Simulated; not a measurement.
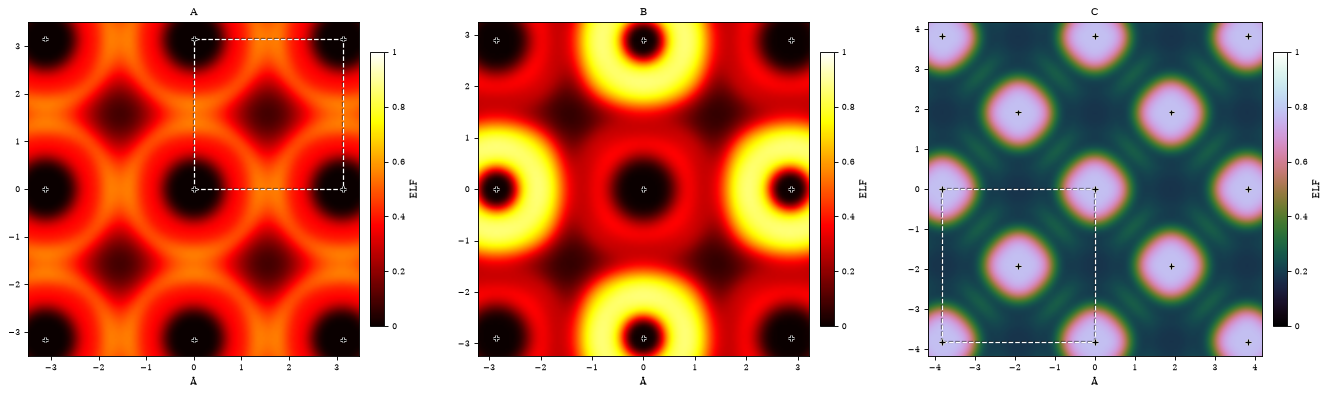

The ELF of 3 systems, each on a plane through atoms (crosses mark nuclei in the plane).

Theory: DFT, PBEsol, PAW with the program's default frozen-core files, scalar-relativistic.

System 1: Sb, the (010) plane of the conventional cell. Space group P4/mmm; changed on purpose from its base cell (equal xx and yy strain of -1 %, PAW files); computed pressure about −4 GPa in this cell; computed without spin polarisation.

```yaml
crystal:
  lattice:
    - [3.12840, 0.00000, 0.00000]
    - [0.00000, 3.12840, 0.00000]
    - [0.00000, 0.00000, 3.16000]
  atoms:
    - { symbol: Sb, position: [0.00000, 0.00000, 0.00000] }
```

System 2: SnS, the (110) plane of the conventional cell. Space group I4/mmm; changed on purpose from its base cell (zz strain of -1 %, PAW files).

```
CELL_PARAMETERS angstrom
2.90000 -2.90000 0.00000
2.90000 2.90000 0.00000
0.00000 0.00000 5.74200
ATOMIC_POSITIONS crystal
Sn 0.50000 0.50000 0.00000
Sn 0.00000 0.00000 0.50000
S 0.00000 0.00000 0.00000
S 0.50000 0.50000 0.50000
```

System 3: Rh, the (010) plane of the conventional cell. Space group Fm-3m; computed pressure about −10 GPa in this cell; computed without spin polarisation.

```
Rh
1.0
     3.82829    0.00000    0.00000
     0.00000    3.82829    0.00000
     0.00000    0.00000    3.82829
Rh
4
Cartesian
  0.0000 0.0000 0.0000
  1.9141 1.9141 0.0000
  1.9141 0.0000 1.9141
  0.0000 1.9141 1.9141
```

**Which map belongs to which system?**

Panel A is system 1, Sb: the plane holds Sb. Sb–Sb (3.13 Å): the ELF is about 0.55 at the midpoint. Panel B is system 2, SnS: the plane holds Sn and S. Sn–S (2.87 Å): the ELF peaks at about 0.85 in the valence shell of S, 0.8 Å from its nucleus, and drops to about 0.30 between the two atoms. Panel C is system 3, Rh: the plane holds Rh. Rh–Rh (2.71 Å): the ELF is about 0.25 at the midpoint: no shared electron pair shows on this line.

Run times: 3 timed runs behind this took 3.5 to 8.6 s of wall time each, on one thread of Arm Neoverse V1 or Intel Xeon Platinum 8488C (Sapphire Rapids). Launch command: `dft run input.yaml --threads 1 --pin off --max-ram 3072MiB --backend cpu --events-out ev --progress --plain --runs-dir out`. The hosts were shared, so the times are rough. The program was a development build.
